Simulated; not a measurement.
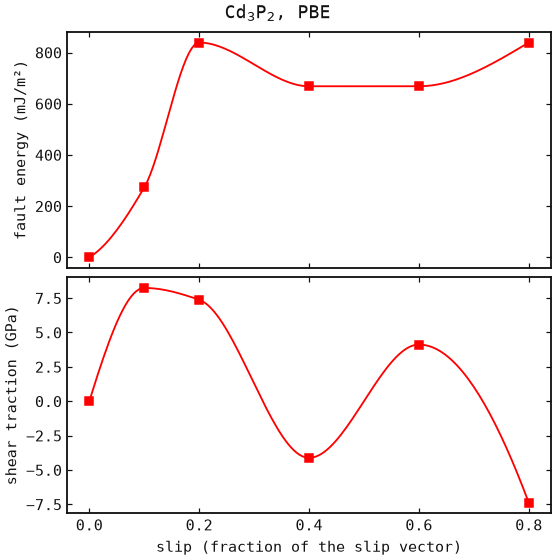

Figure. Fault energy and shear traction against slip for Cd₃P₂, space group Pn-3m (No. 224).

The points at slip 0.6 and 0.8 follow from computed ones by symmetry.

The highest fault energy among the points, a lower bound to the barrier to rigid slip along this vector, is 839 mJ/m² at slip 0.2; a local minimum shows at slip 0.5 or so, which may mark a metastable fault. The shear traction goes from 0.00 GPa at slip 0.0 to −7.38 GPa at 0.8, not monotonically, with a high of 8.24 GPa at 0.1.

How it was computed, with an electronic-structure code: rigid slide of a crystal across a plane by tilting cell vector c, one fault a cell, unrelaxed, by plane-wave density functional theory with PAW datasets, free energies less that of the undisturbed cell; scalar-relativistic. Level: PBE, no spin polarisation.

| setting | value |
| --- | --- |
| wave cutoff | 420 eV |
| k mesh | 6×6×3 |
| occupations | Gaussian |
| smearing width | 0.15 eV |
| k shift | (0, 0, 0) (mesh steps) |
| start | relaxed |
| height of the cut | 0 (fraction of cell vector c) |
| slip vector | (1, 0) (multiples of cell vectors a and b) |

Structure:
```yaml
crystal:
  lattice:
    - [0.00000, -6.25335, 0.00000]
    - [0.00000, 0.00000, -6.25335]
    - [12.50669, 0.00000, 0.00000]
  atoms:
    - { symbol: Cd, position: [0.50000, 0.50000, 0.56250] }
    - { symbol: Cd, position: [0.50000, 0.50000, 0.06250] }
    - { symbol: Cd, position: [0.50000, 0.00000, 0.56250] }
    - { symbol: Cd, position: [0.50000, 0.00000, 0.06250] }
    - { symbol: Cd, position: [0.00000, 0.50000, 0.81250] }
    - { symbol: Cd, position: [0.00000, 0.50000, 0.31250] }
    - { symbol: Cd, position: [0.00000, 0.50000, 0.56250] }
    - { symbol: Cd, position: [0.00000, 0.50000, 0.06250] }
    - { symbol: Cd, position: [0.00000, 0.00000, 0.81250] }
    - { symbol: Cd, position: [0.00000, 0.00000, 0.31250] }
    - { symbol: Cd, position: [0.50000, 0.00000, 0.81250] }
    - { symbol: Cd, position: [0.50000, 0.00000, 0.31250] }
    - { symbol: P, position: [0.75000, 0.75000, 0.68750] }
    - { symbol: P, position: [0.75000, 0.75000, 0.18750] }
    - { symbol: P, position: [0.25000, 0.25000, 0.68750] }
    - { symbol: P, position: [0.25000, 0.25000, 0.18750] }
    - { symbol: P, position: [0.25000, 0.75000, 0.93750] }
    - { symbol: P, position: [0.25000, 0.75000, 0.43750] }
    - { symbol: P, position: [0.75000, 0.25000, 0.93750] }
    - { symbol: P, position: [0.75000, 0.25000, 0.43750] }
```

Run times: 4 of the runs behind this (PBE single point; inputs of 20 atoms) needed 48 s to 4.8 min of wall time each, on 2 threads of Arm Neoverse V2. Launch command: `dft run input.yaml --threads 2 --pin off --max-ram 5120MiB --backend cpu --events-out ev --progress --plain --runs-dir out`. The hosts were shared, so the times are rough. The program was a development build.
